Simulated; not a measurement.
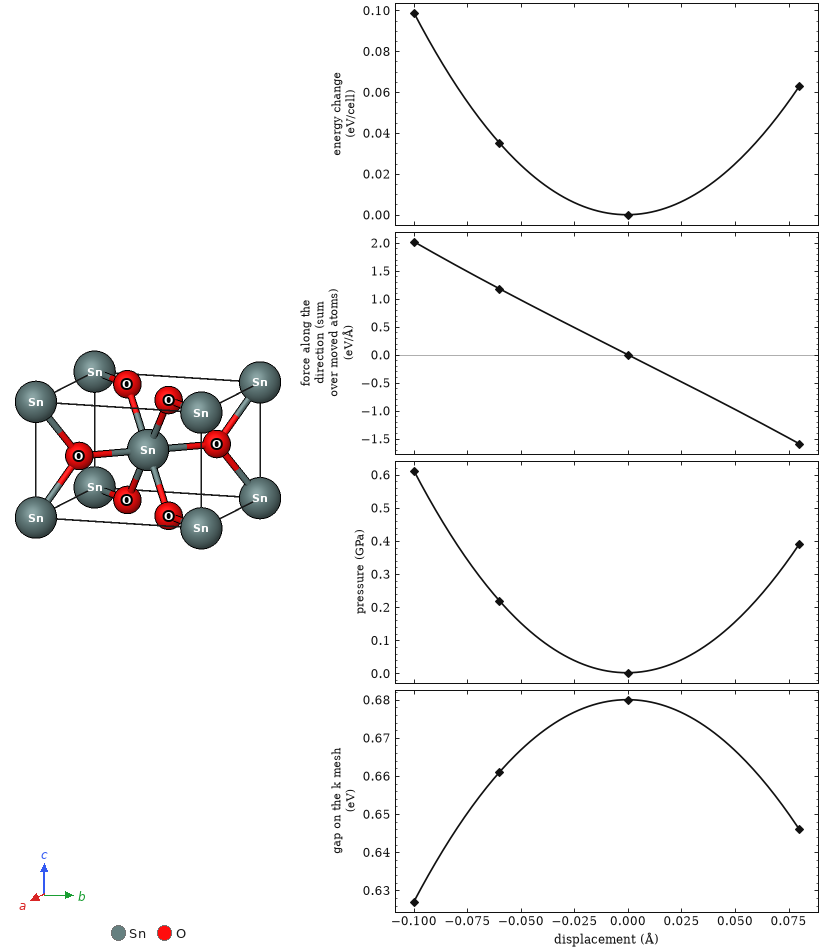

Plotted: energy change, force along the direction (sum over moved atoms), pressure and gap on the k mesh against displacement for SnO₂, space group P4_2/mnm (No. 136). The cell is drawn beside the plot.

Starting cell:
```xyz
6
Lattice="4.8265 0.0000 0.0000 0.0000 4.8284 0.0000 0.0000 0.0000 3.2382" Properties=species:S:1:pos:R:3 pbc="T T T"
Sn    2.4133    2.4142    1.6191
Sn    0.0000    0.0000    0.0000
O     1.4793    1.4807    0.0000
O     3.8926    0.9335    1.6191
O     0.9339    3.8949    1.6191
O     3.3472    3.3477    0.0000
```

Method: one atom of a crystal moved along a line, all else fixed, by plane-wave density functional theory with PAW datasets, free energies less that of the undisturbed cell, pressure positive in compression; scalar-relativistic. Level: PBE, no spin polarisation.

| setting | value |
| --- | --- |
| wave cutoff | 420 eV |
| k mesh | 6×6×8 |
| occupations | Gaussian |
| smearing width | 0.05 eV |
| k shift | (0, 0, 0) (mesh steps) |
| start | relaxed |
| moved atom | 1 |
| direction | (−0.447, −0.4468, −0.7749) (Cartesian unit vector) |

Q: Is the given structure stable along this path?

A: Yes: the energy rises on both sides of the starting structure, which is therefore a minimum along this path.

Q: Read off the course of the force along the direction (sum over moved atoms).

A: It falls from 2.02 eV/Å at displacement −0.10 Å to −1.59 eV/Å at 0.08 Å, and changes sign near 0.00 Å.

Q: How does the pressure vary with displacement?

A: It goes from 0.612 GPa at displacement −0.10 Å to 0.390 GPa at 0.08 Å, not monotonically, with a low of 0.002 GPa at 0.00 Å.

Q: What happens to the gap?

A: It stays open and runs from 0.627 eV at displacement −0.10 Å to 0.646 eV at 0.08 Å, with its largest value, 0.680 eV, at 0.00 Å.

Timing: 4 of the runs behind this (PBE single point; inputs of 6 atoms) needed 14 to 45 s of wall time each, on one thread of Arm Neoverse V2. Launch command: `dft run input.yaml --threads 1 --pin off --max-ram 2560MiB --backend cpu --events-out ev --progress --plain --runs-dir out`. The hosts were shared, and the program was a development build.
